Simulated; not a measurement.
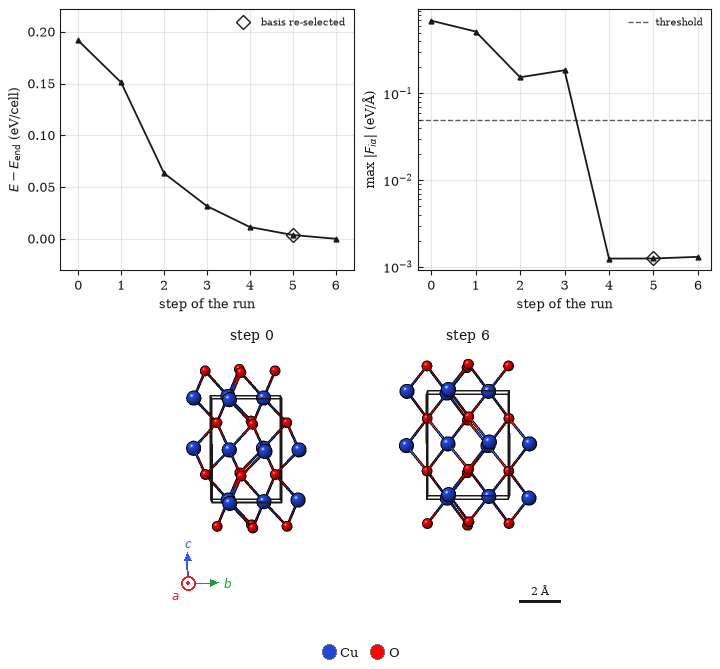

First and last geometry of a relaxation of crystalline CuO (set up in Cc) (coarse preliminary run), with the history of the run. The picture is a ball-and-stick view of the conventional cell (2 times the calculation's cell), seen from a free direction. Lengths and directions refer to the drawn axes.

Method: DFT r2SCAN, scalar-relativistic, plane waves, PAW. Set-up: plane-wave cutoff 500 eV; k-point mesh 8 × 8 × 4; occupations gaussian; smearing width 0.1 eV; collinear spin; cell and atoms relaxed; force threshold 0.05 eV/Å; at most 80 steps.

Read the history and describe the run.

The run was cut off at its time limit before the program reported convergence, but its last step already meets the force threshold: the largest component is 0.0013 eV/Å against 0.05 eV/Å. The pressure is within 0.04 GPa of its target. The largest moves relative to the cell, 0.33 Å, are those of O atoms. By element the largest moves are O 0.33 Å, Cu 0.03 Å. Cell: a 4.689 → 4.160 Å (−11.3 %), b 3.427 → 4.004 Å (+16.8 %), c 5.132 → 5.161 Å (+0.6 %), β 99.7° → 90.3°. Volume +5.7 %. Among the contacts that change: Cu–O 2.019 → 1.936 Å, Cu–O 1.977 → 1.936 Å, Cu–O 1.907 → 1.936 Å. Among the angles between lasting bonds that change: Cu–O–Cu 146.0° → 118.2°, Cu–O–Cu 101.7° → 115.0°, Cu–O–Cu 108.5° → 117.3°. Within 0.06 Å the space group is Cc at the start and Cccm at the end; at a tighter tolerance it can be lower. After 5 accepted moves (6 points after the start) the energy has fallen by 0.192 eV per cell of the calculation. The largest force component goes from 0.69 to 0.0013 eV/Å. Pressure: 0.14 GPa at the start and 0.04 GPa at the end. The SCF was repeated once at an unchanged geometry on a basis and grid sized afresh for the cell, which shifted the energy by 7.7 meV per cell of the calculation at most. Cost: 7.1 min on 2 threads of Intel(R) Xeon(R) Processor @ 2.50GHz (Skylake/Cascade Lake) (shared host), peak memory 0.58 GiB.
